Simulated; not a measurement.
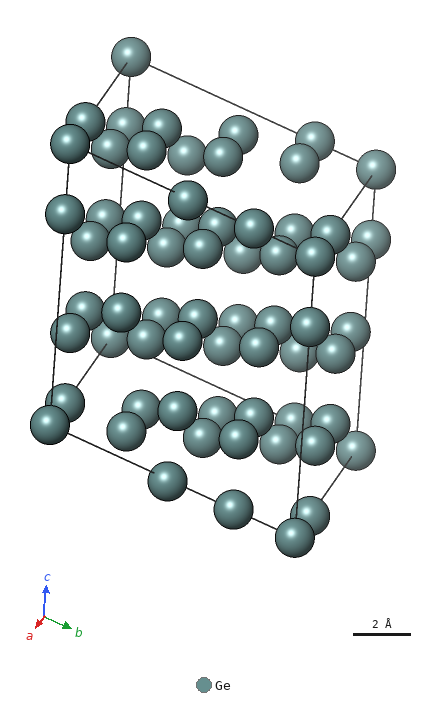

**Figure 1.** The structure as given in the input (spheres-only view of the cell of the calculation, seen slightly off an axis).

**Ge: geometry relaxation (part 1 of 3)**

System: Ge (defect cell, 33 atoms in the cell).
Method: DFT PBE, scalar-relativistic, plane waves, PAW, no spin polarisation.

The structure derives from an entry of the Crystallography Open Database.

Log:
```
Engine: dft, aarch64-unknown-linux-gnu
Pseudopotentials: kind: paw
Pseudopotential: Ge, paw, valence charge 14, recommended cutoff 420 eV (normal), Ge.paw
Functional definition: PBE
  parameter kappa = 0.804
  parameter beta = 0.06672455060314922
  exchange = pbe_x(kappa = kappa, mu = beta*pi^2/3)
  correlation = pbe_c(beta = beta)
Crystal: 33 atoms, lattice volume = 764.839 Å³
Basis set: ecut = 420 eV, 14915 PW (Γ), exchange–correlation on 144×144×144 points (8 copies of the dense FFT grid, shifted against one another)
Bands: 278, of which v1, the nominal top of the filled ones, is band 231 counted from 1 (230 counted from 0)
Symmetry: 1 space group operations
Space group: P1 (ITA 1), of the structure as read, at distance tolerance 9.1e-5 Å
k-points: 14 of 27 (time reversal used)
Non-local potential: Ge, projectors of the file, l = 0: 2, l = 1: 2, l = 2: 3, l = 3: 1
PAW form: soft (Blöchl's): semilocal exchange-correlation on the pseudo side does not see the compensation charge
PAW one-centre angular grid: Ge, 590 points (default); XC on 64 Gauss nodes
Initial density: superposition of atomic densities (neutral atoms: chi_scale 0, normalization atom), corrected by the library's trained network
Initial wavefunctions: pseudopotential atomic-orbital guess
Functional: x = pbe(κ = 0.804, μ = 0.2195149727645171), c = pbe(β = 0.06672455060314922)
SCF iter   1: F=—  HF=-141730.342697 eV  |F-HF|=—  |Δ(HF+E_count)|=         —  Δρ=2.07e-3  dr2=4.73e-2  ethr=1.77e-3  ⟨swp⟩=5.9  Hψ=13737  notcnv=0  defer=8
preconditioner: auto → LDOS  [metal: Δε(μ)=0.024 eV  Ē_g=22.310 eV  σ=0.100 eV  W_gap=0.13  n_scr=200 (ndim 8)  ℏωp=28.9 eV  f_vac=0.086  D(μ)=10.41/eV (n_scr^D=54)  β→1.0]
SCF iter   2: F=—  HF=-141730.337230 eV  |F-HF|=—  |Δ(HF+E_count)|=   5.47e-3  Δρ=1.46e-3  dr2=1.26e-2  ethr=1.02e-5  ⟨swp⟩=2.0  Hψ=7721  notcnv=0  defer=28
SCF iter   3: F=—  HF=-141730.327803 eV  |F-HF|=—  |Δ(HF+E_count)|=   9.43e-3  Δρ=4.75e-4  dr2=2.35e-3  ethr=2.73e-6  ⟨swp⟩=2.0  Hψ=6624  notcnv=0  defer=28
SCF iter   4: F=—  HF=-141730.326702 eV  |F-HF|=—  |Δ(HF+E_count)|=   1.10e-3  Δρ=1.92e-4  dr2=7.00e-4  ethr=5.08e-7  ⟨swp⟩=2.0  Hψ=6622  notcnv=0  defer=28
SCF iter   5: F=—  HF=-141730.326606 eV  |F-HF|=—  |Δ(HF+E_count)|=   9.65e-5  Δρ=7.81e-5  dr2=1.32e-4  ethr=1.52e-7  ⟨swp⟩=2.0  Hψ=6640  notcnv=0  defer=28
SCF iter   6: F=—  HF=-141730.326577 eV  |F-HF|=—  |Δ(HF+E_count)|=   2.88e-5  Δρ=2.78e-5  dr2=2.06e-5  ethr=2.85e-8  ⟨swp⟩=2.0  Hψ=6640  notcnv=0  defer=28
SCF iter   7: F=-141730.326573 eV  HF=-141730.326574 eV  |F-HF|=1.02e-6  |Δ(HF+E_count)|=   3.12e-6  Δρ=1.03e-5  dr2=1.71e-6  ethr=2.16e-9  ⟨swp⟩=14.6  Hψ=38055  notcnv=0
SCF 1 converged in 7 iterations: F = -141730.326573 eV  dr2 = 1.71e-6
  greatest PAW one-centre occupation: 0.998 electrons in one spin orbital (limit 2), on the Ge atom at site 32 (counted from 0), in its partial waves of l = 2
relax step   1: F+E_penalty+E_count = -141730.32657265 eV  Δ(F+E_penalty+E_count) = +0.000e0 eV  max|allowed force component| = 2.108e0 eV/Å  Δτ_max = 0.0000 Å  (7 SCF iters, dr2 threshold 1.00e-5 eV, accepted)
Initial density: handed on by an earlier stage of this run
Initial wavefunctions: those handed on with the density
iter 1 solved again at ethr=4.32e-5 eV; its pass at ethr=3.10e-3 eV (dr2=2.00e-1 eV) is discarded
SCF iter   1: F=—  HF=-141731.047153 eV  |F-HF|=—  |Δ(HF+E_count)|=         —  Δρ=4.97e-3  dr2=1.90e-1  ethr=4.32e-5  ⟨swp⟩=1.5  Hψ=11688  notcnv=0  defer=379
preconditioner: auto → LDOS  [metal: Δε(μ)=0.007 eV  Ē_g=22.288 eV  σ=0.100 eV  W_gap=0.04  n_scr=200 (ndim 8)  ℏωp=28.9 eV  f_vac=0.071  D(μ)=11.88/eV (n_scr^D=54)  β→1.0]
SCF iter   2: F=—  HF=-141731.037201 eV  |F-HF|=—  |Δ(HF+E_count)|=   9.95e-3  Δρ=1.26e-3  dr2=2.36e-2  ethr=4.11e-5  ⟨swp⟩=2.0  Hψ=4420  notcnv=0  defer=379
SCF iter   3: F=—  HF=-141731.034552 eV  |F-HF|=—  |Δ(HF+E_count)|=   2.65e-3  Δρ=7.51e-4  dr2=1.67e-2  ethr=5.11e-6  ⟨swp⟩=2.0  Hψ=6709  notcnv=0  defer=379
SCF iter   4: F=—  HF=-141731.031498 eV  |F-HF|=—  |Δ(HF+E_count)|=   3.05e-3  Δρ=3.01e-4  dr2=2.29e-3  ethr=3.62e-6  ⟨swp⟩=2.0  Hψ=7100  notcnv=0  defer=424
SCF iter   5: F=—  HF=-141731.031169 eV  |F-HF|=—  |Δ(HF+E_count)|=   3.29e-4  Δρ=1.15e-4  dr2=1.12e-4  ethr=4.95e-7  ⟨swp⟩=2.0  Hψ=6671  notcnv=0  defer=424
SCF iter   6: F=-141731.031097 eV  HF=-141731.031107 eV  |F-HF|=9.89e-6  |Δ(HF+E_count)|=   6.19e-5  Δρ=3.47e-5  dr2=1.33e-5  ethr=2.16e-8  ⟨swp⟩=12.4  Hψ=32222  notcnv=0
SCF 2 converged in 6 iterations: F = -141731.031097 eV  dr2 = 1.33e-5
relax step   2: F+E_penalty+E_count = -141731.03109699 eV  Δ(F+E_penalty+E_count) = -7.045e-1 eV  max|allowed force component| = 6.293e-1 eV/Å  Δτ_max = 0.1126 Å  (6 SCF iters, dr2 threshold 1.00e-4 eV, accepted)
SCF iter   1: F=—  HF=-141731.105259 eV  |F-HF|=—  |Δ(HF+E_count)|=         —  Δρ=1.53e-3  dr2=1.91e-2  ethr=4.49e-5  ⟨swp⟩=3.0  Hψ=8174  notcnv=0  defer=479
preconditioner: auto → LDOS  [metal: Δε(μ)=0.001 eV  Ē_g=22.282 eV  σ=0.100 eV  W_gap=0.01  n_scr=200 (ndim 8)  ℏωp=28.9 eV  f_vac=0.071  D(μ)=12.89/eV (n_scr^D=78)  β→1.0]
SCF iter   2: F=—  HF=-141731.103204 eV  |F-HF|=—  |Δ(HF+E_count)|=   2.06e-3  Δρ=4.02e-4  dr2=2.46e-3  ethr=4.13e-6  ⟨swp⟩=2.0  Hψ=7653  notcnv=0  defer=479
SCF iter   3: F=—  HF=-141731.102833 eV  |F-HF|=—  |Δ(HF+E_count)|=   3.71e-4  Δρ=2.08e-4  dr2=1.19e-3  ethr=5.33e-7  ⟨swp⟩=2.0  Hψ=6665  notcnv=0  defer=479
SCF iter   4: F=—  HF=-141731.102621 eV  |F-HF|=—  |Δ(HF+E_count)|=   2.12e-4  Δρ=8.69e-5  dr2=2.65e-4  ethr=2.58e-7  ⟨swp⟩=2.0  Hψ=6658  notcnv=0  defer=479
SCF iter   5: F=—  HF=-141731.102585 eV  |F-HF|=—  |Δ(HF+E_count)|=   3.59e-5  Δρ=4.03e-5  dr2=2.49e-5  ethr=5.73e-8  ⟨swp⟩=2.0  Hψ=4161  notcnv=0  defer=479
SCF iter   6: F=-141731.102575 eV  HF=-141731.102576 eV  |F-HF|=9.88e-7  |Δ(HF+E_count)|=   8.26e-6  Δρ=1.05e-5  dr2=1.05e-6  ethr=5.36e-9  ⟨swp⟩=15.1  Hψ=37264  notcnv=0
SCF 3 converged in 6 iterations: F = -141731.102575 eV  dr2 = 1.05e-6
relax step   3: F+E_penalty+E_count = -141731.10257550 eV  Δ(F+E_penalty+E_count) = -7.148e-2 eV  max|allowed force component| = 2.285e-1 eV/Å  Δτ_max = 0.0596 Å  (6 SCF iters, dr2 threshold 2.47e-5 eV, accepted)
SCF iter   1: F=—  HF=-141731.130963 eV  |F-HF|=—  |Δ(HF+E_count)|=         —  Δρ=1.57e-3  dr2=1.53e-2  ethr=7.79e-5  ⟨swp⟩=4.1  Hψ=9130  notcnv=0  defer=467
preconditioner: auto → LDOS  [metal: Δε(μ)=0.023 eV  Ē_g=22.279 eV  σ=0.100 eV  W_gap=0.13  n_scr=200 (ndim 8)  ℏωp=28.9 eV  f_vac=0.071  D(μ)=13.40/eV (n_scr^D=78)  β→1.0]
SCF iter   2: F=—  HF=-141731.130070 eV  |F-HF|=—  |Δ(HF+E_count)|=   8.94e-4  Δρ=3.68e-4  dr2=1.68e-3  ethr=3.30e-6  ⟨swp⟩=2.0  Hψ=7723  notcnv=0  defer=469
SCF iter   3: F=—  HF=-141731.129500 eV  |F-HF|=—  |Δ(HF+E_count)|=   5.69e-4  Δρ=1.37e-4  dr2=3.24e-4  ethr=3.64e-7  ⟨swp⟩=2.0  Hψ=6676  notcnv=0  defer=469
SCF iter   4: F=—  HF=-141731.129429 eV  |F-HF|=—  |Δ(HF+E_count)|=   7.15e-5  Δρ=3.72e-5  dr2=2.21e-5  ethr=7.02e-8  ⟨swp⟩=2.0  Hψ=6585  notcnv=0  defer=469
SCF iter   5: F=-141731.129423 eV  HF=-141731.129427 eV  |F-HF|=3.72e-6  |Δ(HF+E_count)|=   2.26e-6  Δρ=1.43e-5  dr2=4.43e-6  ethr=1.01e-9  ⟨swp⟩=15.0  Hψ=38243  notcnv=0
SCF 4 converged in 5 iterations: F = -141731.129423 eV  dr2 = 4.43e-6
relax step   4: F+E_penalty+E_count = -141731.12942279 eV  Δ(F+E_penalty+E_count) = -2.685e-2 eV  max|allowed force component| = 1.532e-2 eV/Å  Δτ_max = 0.1285 Å  (5 SCF iters, dr2 threshold 4.65e-6 eV, accepted)
iter 1 solved again at ethr=9.59e-10 eV; its pass at ethr=3.10e-3 eV (dr2=4.43e-6 eV) is discarded
SCF iter   1: F=—  HF=-141731.129443 eV  |F-HF|=—  |Δ(HF+E_count)|=         —  Δρ=1.43e-5  dr2=4.43e-6  ethr=9.59e-10  ⟨swp⟩=1.0  Hψ=9072  notcnv=0
preconditioner: auto → LDOS  [metal: Δε(μ)=0.024 eV  Ē_g=22.275 eV  σ=0.100 eV  W_gap=0.13  n_scr=200 (ndim 8)  ℏωp=28.9 eV  f_vac=0.071  D(μ)=13.41/eV (n_scr^D=78)  β→1.0]
SCF iter   2: F=—  HF=-141731.129426 eV  |F-HF|=—  |Δ(HF+E_count)|=   1.70e-5  Δρ=9.97e-6  dr2=1.72e-6  ethr=9.59e-10  ⟨swp⟩=2.0  Hψ=6671  notcnv=0
SCF iter   3: F=—  HF=-141731.129426 eV  |F-HF|=—  |Δ(HF+E_count)|=   4.44e-7  Δρ=5.66e-6  dr2=8.09e-7  ethr=3.72e-10  ⟨swp⟩=2.0  Hψ=6655  notcnv=0
SCF iter   4: F=—  HF=-141731.129426 eV  |F-HF|=—  |Δ(HF+E_count)|=   1.34e-7  Δρ=2.85e-6  dr2=2.10e-7  ethr=1.75e-10  ⟨swp⟩=2.0  Hψ=6671  notcnv=0
SCF iter   5: F=-141731.129426 eV  HF=-141731.129426 eV  |F-HF|=1.59e-8  |Δ(HF+E_count)|=   3.87e-8  Δρ=7.49e-7  dr2=1.71e-8  ethr=2.16e-11  ⟨swp⟩=8.0  Hψ=22080  notcnv=0
SCF 5 converged in 5 iterations: F = -141731.129426 eV  dr2 = 1.71e-8
relax step   5: F+E_penalty+E_count = -141731.12942586 eV  Δ(F+E_penalty+E_count) = -3.071e-6 eV  max|allowed force component| = 1.550e-2 eV/Å  Δτ_max = 0.0000 Å  (5 SCF iters, accepted)
```

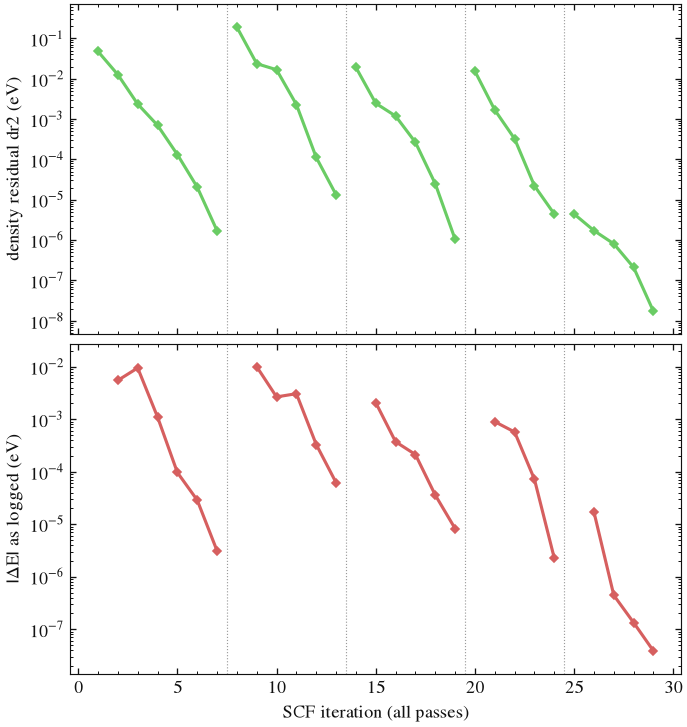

**Figure 2.** Convergence of the self-consistent field: density residual dr2 and size of the energy change against the SCF iteration. The dotted lines part the SCF passes of the relaxation: geometry steps, rejected trials and re-solves on a re-selected basis. The 5 passes take 5 to 7 iterations each, 29 in all.

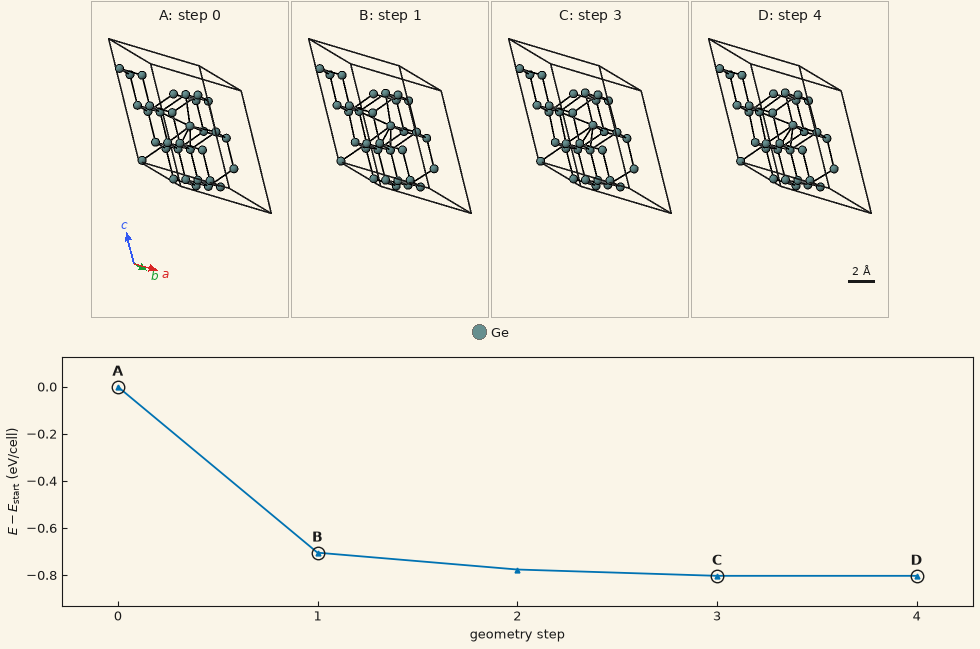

**Figure 3.** Frames of the relaxation (ball-and-stick view of the cell of the calculation (origin shifted), seen at an oblique angle) above the curves, on which the letters mark them (the first geometry is step 0 here and step 1 in the log).

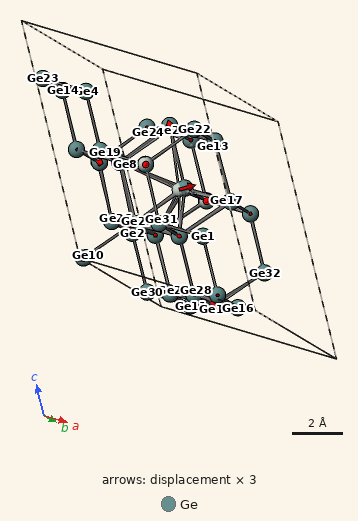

**Figure 4.** Start (faint) and end (solid) with the displacements as red arrows, magnified 3 times (ball-and-stick view of the cell of the calculation (origin shifted), seen at an oblique angle). The energy falls by 0.803 eV per cell of the calculation in 4 geometry steps. Largest force component: 2.1 eV/Å at the start, 0.016 eV/Å at the end. The largest move is that of Ge33, 0.25 Å. The lattice vectors keep their values. Among the contacts that change: Ge27–Ge33 2.244 → 2.626 Å, Ge8–Ge33 2.676 → 2.930 Å, Ge3–Ge33 2.747 → 2.933 Å, Ge9–Ge33 2.808 → 2.934 Å. Among the angles that change: Ge27–Ge9–Ge33 49.6° → 56.5°, Ge6–Ge25–Ge33 74.9° → 68.9°, Ge15–Ge21–Ge33 173.9° → 179.7°. (Atoms are counted from 1 in the order of the input.)

```
SCF converged after 5 iterations
Free energy (F): -141731.129426 eV
Harris-Foulkes:  -141731.129426 eV  (|F-HF|=1.59e-8)
Internal energy: -141731.062383 eV  (E = F + TS)
E sigma→0 (E₀):  -141731.095905 eV
Entropy (-TS):   -0.067043 eV (-2.032 meV/atom)
Fermi energy:    8.803378 eV
--- Per-component energies (eV) ---
  E_band       = -5046.854185
  E_kinetic    = 3668.707467
  E_local      = -82274.676258  (includes V_loc(G=0)·N_el)
  E_nonlocal   = 13790.134913
  E_hartree    = 36090.820932
  E_xc         = -2492.041382
  E_vxc        = -2128.718490  (∫ρ·V_xc dr)
  E_paw        = -66632.396199  (= ΣΔE_a)
  E_vpaw       = -10283.956798  (= ΣTr[D̂ρ^β])
  E_aug_tail   = 0.011368  (compensation charges beyond the density's cutoff)
  E_ewald      = -43881.623224
  E_smearing   = -0.067043  (= −TS)
  E_closure    = -0.000000  (closes the sum)
  Σ components = -141731.129426   (vs F -141731.129426, Δ=0.00e0)
--- Forces (eV/Å), atoms counted from 1 ---
  atom   1  Ge     0.00095644    -0.00446073    -0.00052187
  atom   2  Ge     0.00172523    -0.00087736    -0.00046508
  atom   3  Ge    -0.00067690     0.01234260    -0.00040726
  atom   4  Ge    -0.00074650     0.00225230     0.00180613
  atom   5  Ge    -0.00403558    -0.00451926     0.00187736
  atom   6  Ge     0.00015419    -0.00095953     0.01488940
  atom   7  Ge     0.00409006     0.00091830     0.00239385
  atom   8  Ge     0.00026100     0.00056613    -0.01214316
  atom   9  Ge    -0.01442774     0.00075357     0.00030162
  atom  10  Ge     0.00179817     0.00045895    -0.00379230
  atom  11  Ge    -0.00068749    -0.00130478     0.00174863
  atom  12  Ge     0.00087551     0.00161859    -0.00102873
  atom  13  Ge    -0.00089258    -0.00797091     0.00053697
  atom  14  Ge    -0.00266808     0.00103574     0.00138466
  atom  15  Ge    -0.00523827     0.00269078     0.00328879
  atom  16  Ge     0.00095551     0.00106351     0.00407894
  atom  17  Ge    -0.00562094    -0.01240538     0.00697349
  atom  18  Ge    -0.00204782    -0.00003189    -0.00033196
  atom  19  Ge     0.00053416    -0.00000400    -0.00330417
  atom  20  Ge     0.00277184     0.00426485    -0.00002021
  atom  21  Ge     0.01296949    -0.00757501    -0.00228083
  atom  22  Ge     0.00550211    -0.00188467     0.00281122
  atom  23  Ge    -0.00416306     0.00258758    -0.00004721
  atom  24  Ge     0.00207196    -0.00576302     0.00386254
  atom  25  Ge     0.01550254     0.00504990     0.00479939
  atom  26  Ge    -0.00442755    -0.00158686     0.00022581
  atom  27  Ge    -0.00785227     0.01018020    -0.00963984
  atom  28  Ge    -0.00177178    -0.00330196    -0.00138429
  atom  29  Ge     0.00690801     0.00498920    -0.00291618
  atom  30  Ge    -0.00554908    -0.00348953    -0.00191302
  atom  31  Ge     0.00105088     0.00374840     0.00128742
  atom  32  Ge     0.00416576    -0.00338910     0.00080463
  atom  33  Ge    -0.00148954     0.00500622    -0.01287851
  max |Σ_I F_I| component: 3.80e-6 eV/Å
--- Band table (eV; the first three rows and the last of 14) ---
```

Time and hardware: a run of the PBE relaxation behind this (33 atoms in its input) took 13 min on 4 threads of Intel Xeon Platinum 8259CL (Skylake/Cascade Lake), with a peak memory of 5 GiB. The command was `dft run input.yaml --threads 4 --pin off --max-ram 10240MiB --backend cpu --events-out ev --progress --plain --runs-dir out`. The host was shared, so the time is rough. The program was a development build.
